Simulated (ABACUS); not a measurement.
## A series of single points on I

System: I (C2/m, 1 atom in the cell).
Method: Kohn-Sham DFT of a periodic cell, PBE, PseudoDojo NC SR 0.4.1 PBE standard, no spin polarisation (ABACUS 3.10.1).

The 7 runs differ only in the geometry, by an even scaling of the cell at fixed fractional positions. The structure derives from a Materials Project entry.

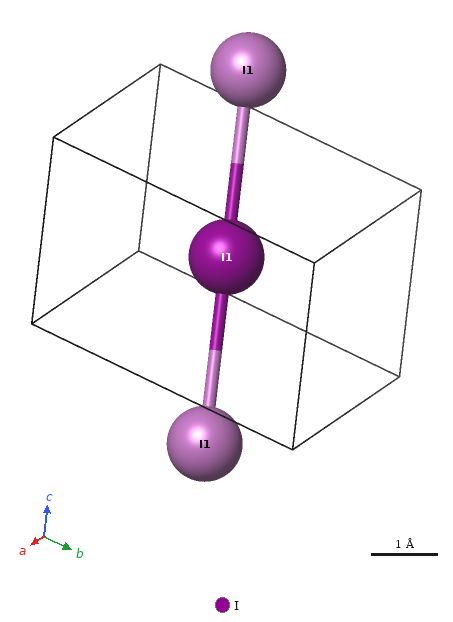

Figure 1. The structure of run 4 (ball-and-stick view of the cell of the calculation, seen slightly off an axis; neighbours outside the cell are drawn fainter; atoms are numbered from 1 in the order of the input).

**The input of run 4**
```
INPUT_PARAMETERS
suffix              I
calculation         scf
basis_type          pw
pseudo_dir          ./
symmetry            1
dft_functional      pbe
ecutwfc             71
pseudo_rcut         10
nspin               1
nbands              8
ks_solver           dav
smearing_method     fd
smearing_sigma      0.00367493
scf_thr             1e-08
scf_nmax            100
mixing_type         broyden
mixing_beta         0.7
cal_force           1
cal_stress          1
kpar                4
```

**File STRU of run 4**
```
ATOMIC_SPECIES
I 126.9045 I.upf

LATTICE_CONSTANT
1.8897261246

LATTICE_VECTORS
2.5383465792 -3.7066249365 0.0000000000
2.5383465792 3.7066249365 0.0000000000
-1.6208748370 0.0000000000 2.3810977968

ATOMIC_POSITIONS
Direct

I
0.0
1
0.5000000000 0.5000000000 0.5000000000 1 1 1
```

**File KPT of run 4**
```
K_POINTS
0
Gamma
7 7 11 0 0 0
```

Command:
```bash
OMP_NUM_THREADS=1 mpirun -np 4 abacus > log
```

Lattice vectors (Å) and fractional positions of run 4:
```
   2.538347   -3.706625    0.000000
   2.538347    3.706625    0.000000
  -1.620875    0.000000    2.381098
I   0.500000  0.500000  0.500000
```

Run 3 differs from it as follows:
```diff
-2.5383465792 -3.7066249365 0.0000000000
-2.5383465792 3.7066249365 0.0000000000
--1.6208748370 0.0000000000 2.3810977968
+2.5213101828 -3.6817475095 0.0000000000
+2.5213101828 3.6817475095 0.0000000000
+-1.6099961546 0.0000000000 2.3651167932
```

**Results, with one run withheld**

```csv
run,volume per atom (Å³),"free energy per atom, from the lowest run given (meV)",pressure (GPa)
1,42.118,43.66,2.96
2,43.014,28.93,2.30
3,43.910,?,?
4,44.806,9.49,1.20
5,45.702,4.02,0.75
6,46.598,0.95,0.35
7,47.494,0.00,−0.01
```

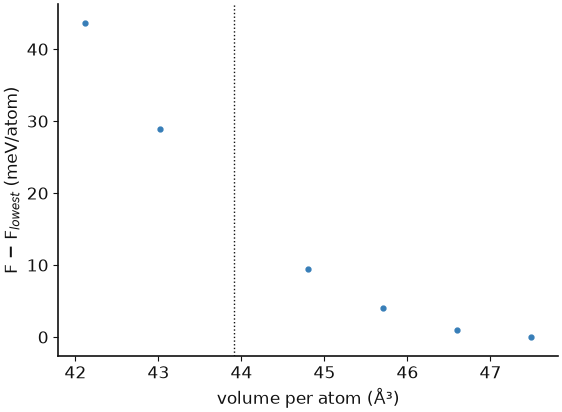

Figure 2. Free energy per atom of the runs given; the dotted line marks run 3.

What should run 3 give?

A cubic polynomial in V^(−2/3) (the Birch–Murnaghan form), fitted to the 6 runs given, misses them by under 0.01 meV per atom. With x = V^(−2/3) − 0.07917 Å⁻², it reads F = 8.8602 + 6185.2 x + 1.1095e+06 x² + 1.0405e+07 x³ (meV per atom). At run 3 it gives 17.67 meV per atom, and the run itself gives 17.67. The slope of the fit gives a pressure −dF/dV of 1.73 GPa there, and the run prints 1.72 GPa. The fit has its minimum at 47.481 Å³ per atom, where V d²F/dV² gives 17.8 GPa. Cell shape and fractional positions are held, so this is the stiffness under even scaling; the relaxed bulk modulus wasn't computed and can be far lower in a crystal of layers, chains or molecules like this one.

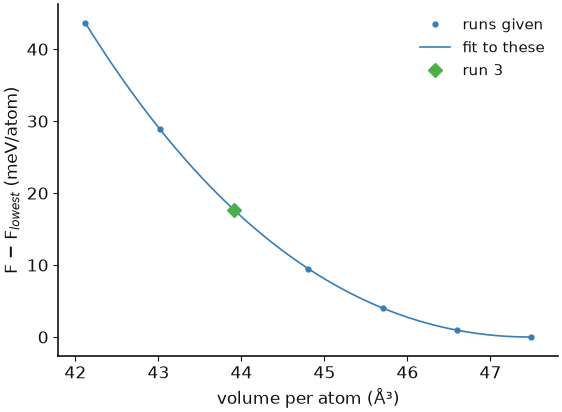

Figure 3. The fit and the withheld run.

**Some lines of the output (run 3)**
```
[...]
                          Volume (Bohr^3) = 296.319
                             Volume (A^3) = 43.9099
 E_Fermi        0.2090294801         2.8439919794
 E_Fermi        0.2074557601         2.8225804203
 E_Fermi        0.2061350608         2.8046113841
 E_Fermi        0.2060865922         2.8039519348
 E_Fermi        0.2060510740         2.8034686859
 E_KS(sigma->0) -25.8631248035       -351.8858654134
 E_Fermi        0.2060661428         2.8036737071
 final etot is -351.88856666 eV
 EFERMI = 2.8036737071 eV
 TOTAL-PRESSURE: 17.199562 KBAR
 !FINAL_ETOT_IS -351.8885666571638353 eV
```

Notes: The cell holds an odd number of electrons but the run has no spin polarisation.

Run times: 7 timed runs behind this (PBE equation of state) took 17 to 20 s of wall time each (median 19 s), on 4 MPI ranks of Intel Xeon Platinum 8259CL (Skylake/Cascade Lake). The hosts were shared, so the times are rough.
